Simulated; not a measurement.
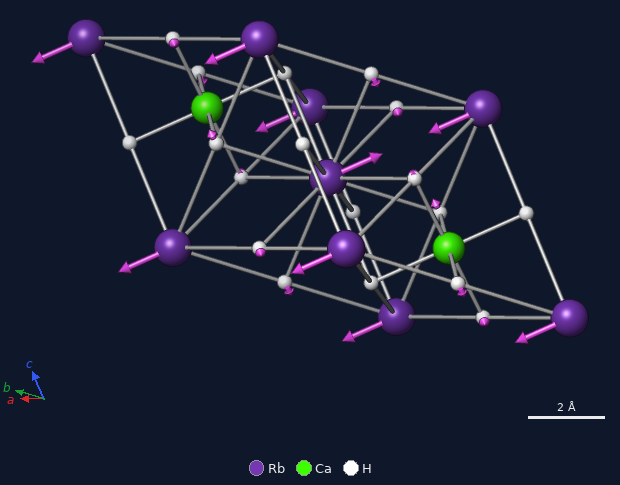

The lowest mode of crystalline RbCaH$_{3}$, space group Pm-3m (No. 221), at the zone centre of a doubled cell. Displacements are drawn as pink arrows; their common scale and sign are arbitrary. The picture is a ball-and-stick view of the cell of the calculation, seen from a free direction.

The calculation used DFT PBE, scalar-relativistic, plane waves, PAW. (plane-wave cutoff 420 eV; k-point mesh 4 × 4 × 4; occupations gaussian; smearing width 0.05 eV; no spin polarisation)

Frequencies are those without the non-analytic (LO–TO) term.

> Is this crystal at a minimum with respect to the drawn distortion?

Yes: this softest mode has a real frequency, and so have all others here. That speaks for this wave vector alone: the rest of the zone wasn't checked in this run. This is a triply degenerate mode (one member of the set is drawn) at 63 cm⁻¹, the lowest level (the three translations aside). The Ca atoms stay at rest; atoms of one kind move against one another, with no net shift of any sublattice. It changes sign from one half of the doubled cell to the other: it belongs to the zone boundary, q = (1/2, 1/2, 1/2) in the reciprocal vectors of the undoubled cell.

Run time: the PBE phonon run behind this needed 11 s of wall time on 2 threads of Arm Neoverse V2, with a peak memory of 0.46 GiB. The command was `dft run input.yaml --threads 2 --pin off --max-ram 5120MiB --backend cpu --events-out ev --progress --plain --runs-dir out`. The host was shared, so the time is rough. The program was a development build.
